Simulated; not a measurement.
# HgTe: what the electrons do

Space group P3_221. The cell comes from a database of computed structures, not from a measurement.

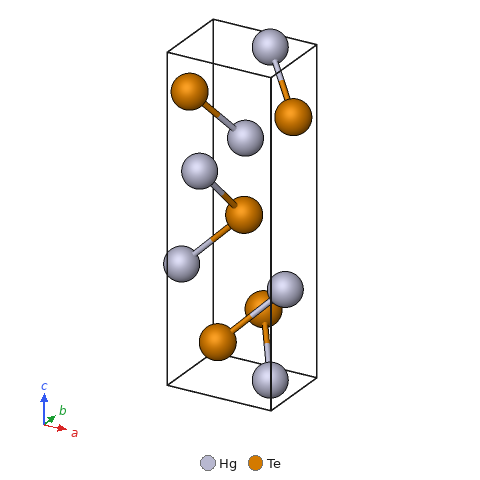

The conventional cell.

Input

```
crystal:
  lattice:
    - [4.6629258666, 0.0, 0.0]
    - [-2.3314629333, 4.0382122564, 0.0]
    - [0.0, 0.0, 10.4080035]
  atoms:
    - { symbol: Hg, position: [0.68831917, 0.68831917, 0.0] }
    - { symbol: Hg, position: [0.31168083, 0.0, 0.66666667] }
    - { symbol: Hg, position: [0.0, 0.31168083, 0.33333333] }
    - { symbol: Te, position: [0.5137172, 0.5137172, 0.5] }
    - { symbol: Te, position: [0.4862828, 0.0, 0.16666667] }
    - { symbol: Te, position: [0.0, 0.4862828, 0.83333333] }
basis:
  ecutwfc: 420
  fft_grid_basis: typed
kpoints:
  mp_grid: { grid: [6, 6, 4] }
hamiltonian:
  xc: pbe
  pseudopotentials: { kind: paw }
scf:
  occupations: { method: gaussian, width: 0.05 }
output:
  forces: true
  stress: true
  eigenvalues: true
  bader: true
  write_density: true
  volumetric_format: npy
  elf: true
```

Run with:

```sh
dft run input.yaml --threads 2 --pin off --max-ram 4096MiB --backend cpu --events-out ev --progress --plain --runs-dir out
```

The picture shows the conventional cell (a = 4.66 Å, b = 4.66 Å, c = 10.41 Å, α = 90.00°, β = 90.00°, γ = 120.00°).

Method: DFT PBE, scalar-relativistic, plane waves, PAW.

Core electrons are frozen (PAW), so the maps are meaningful between the atoms, not at the nuclei.

Part 1: Bonding charge

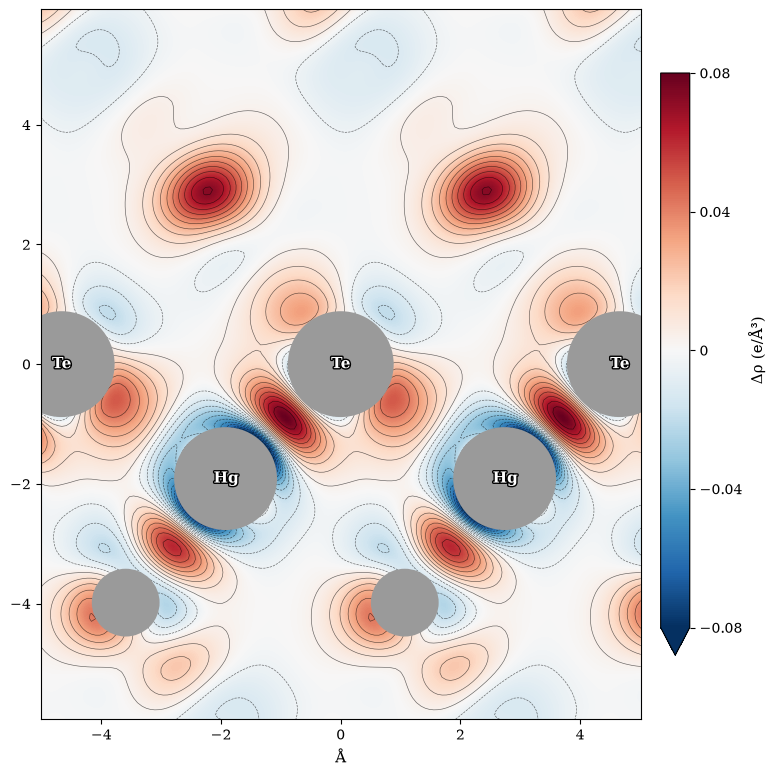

Bonding charge density, ρ(crystal) − Σ ρ(neutral atoms): a map on the (101) plane of the conventional cell, with grey discs over the atomic cores. Cores are masked to 0.9 Å (Hg) and 0.9 Å (Te).

Where does charge go when the atoms form this crystal?

Hg–Te (2.72 Å): Δρ is +0.08 e/Å³ at the midpoint, where it peaks: a build-up of bond charge.
- Over the whole cell, outside the masked cores, the largest gain, 0.08 e/Å³, lies 1.3 Å from a tellurium nucleus and 1.4 Å from a mercury one, and the largest loss lies at the edge of the masked core of Hg.
- The rearranged charge, half the integral of |Δρ|, is about 0.17 e an atom.
- Bader charges: Hg +0.12 and Te −0.12 e.

Part 2: One group of states

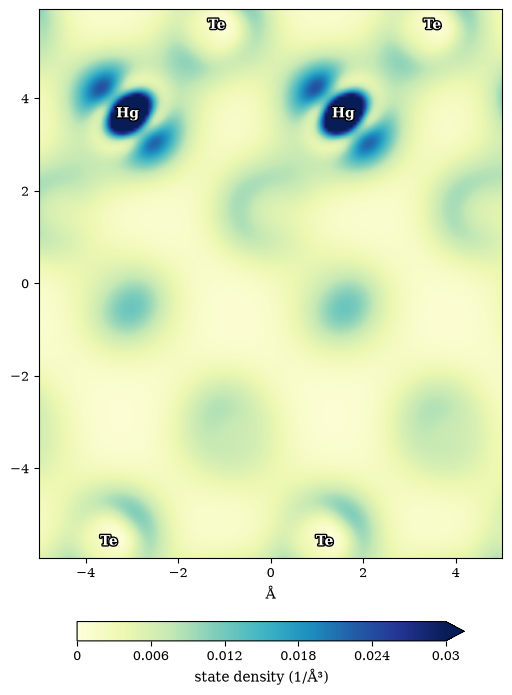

*Density of the Kohn–Sham states from −5.1 to −3.4 eV about the valence-band maximum (the lower third of the upper valence band), scaled to one electron a cell: a map on the (101) plane of the conventional cell.*

What is the character of these states?

Löwdin projections on the PAW files' atomic orbitals give Hg 6s (45 %), Te 5p (40 %) and Hg 5d (10 %).
In space (atomic cells sized by Bader volumes) the density divides as Hg about 60 % and Te about 40 %.

Part 3: Another level of theory

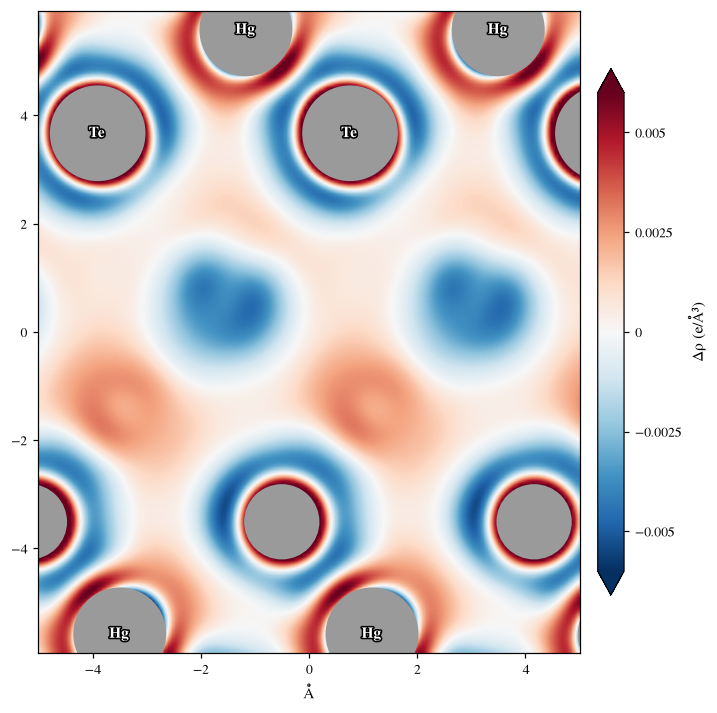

HgTe: difference of two self-consistent densities at the same geometry, ρ(LDA) − ρ(PBE), on the (101) plane of the conventional cell. Grey discs cover the cores, where the PAW densities can't be compared. Cores are masked to 0.9 Å (Hg) and 0.9 Å (Te).

Both runs: unnamed code, scalar-relativistic, plane waves and PAW, same cutoff, k-points and PAW files (made with PBE).

How does the change of level move the electrons?

Against PBE, and outside the masked cores, the largest gain lies at the edge of the masked core of Te, and the largest loss, 0.006 e/Å³, lies 1.2 Å from a tellurium nucleus.
- Bader charges are Hg +0.12 and Te −0.12 e with PBE and Hg +0.06 and Te −0.06 e with LDA.
- At this volume the pressure is 1 GPa with PBE and −3 GPa with LDA.
- The gap on the mesh is 0.69 eV with PBE and 0.61 eV with LDA.

Part 4: Moving an atom

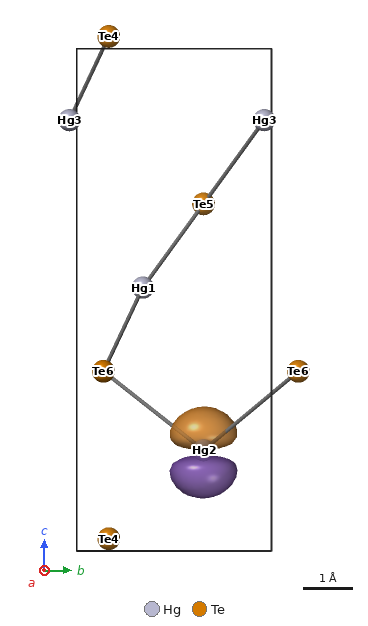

HgTe: one atom of the 6-atom cell (and its periodic copies) was moved a little. Density after less density before, orange at +0.6 and purple at −0.6 e/Å³, seen along the a axis; cell a = 4.66 Å, b = 4.66 Å, c = 10.41 Å, α = 90.00°, β = 90.00°, γ = 120.00°. The lobes lie largely inside the PAW sphere, where the density is a smoothed one.

Find the displaced atom and its direction.

Hg2 moved towards the orange lobe, upwards in the picture. In the run the shift was 0.10 Å along [0 0 1] in the axes of the cell drawn.

What restoring force does the calculation give for this move?

The force on it changes by 0.59 eV/Å along the move, against it: a stiffness of about 5.9 eV/Å² for this sublattice shift.

Part 5: Change of volume

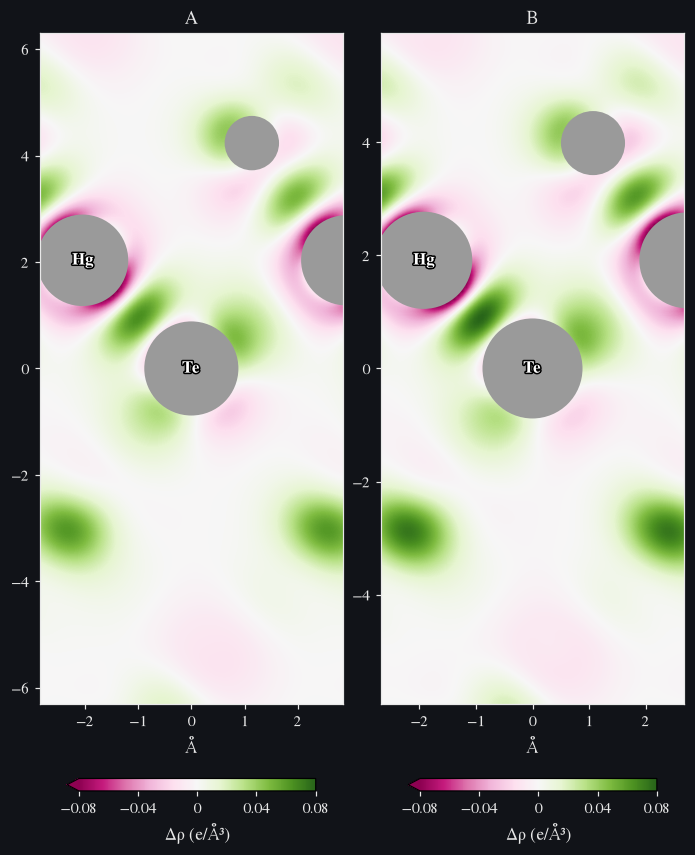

HgTe: deformation density on the (101) plane of the conventional cell at two volumes, with the same fractional coordinates and one colour scale. Grey discs cover the cores.

How do the two volumes compare, and how does the bonding charge respond?

A is the larger cell: A has 120 % of the volume of B.
- From B to A, Hg–Te goes from 2.72 to 2.89 Å, and Δρ at its midpoint from +0.08 to +0.06 e/Å³.
- The pressure is 1.1 GPa in B and −3.9 GPa in A.
- Bader charges in B: Hg +0.12 and Te −0.12 e; in A: Hg +0.17 and Te −0.17 e.
- The rearranged charge is 0.17 e an atom in B and 0.18 e in A.
- The scaled cell isn't relaxed: forces reach 0.8 eV/Å.

Part 6: Putting it together

LDA leaves less charge on Te than PBE does, so the crystal comes out less ionic. LDA binds more tightly than PBE and wants a smaller cell, which shows in its lower pressure at this volume. The two pressures give a mean stiffness −ΔP/Δln V of about 27 GPa over this range, with the atoms held at their fractional positions.

Run times: 61 s (base cell), 46 s (state densities), 55 s (LDA), 100 s (moved atom) and 60 s (scaled cell), on 2 threads of Arm Neoverse N1, with other jobs on the host.
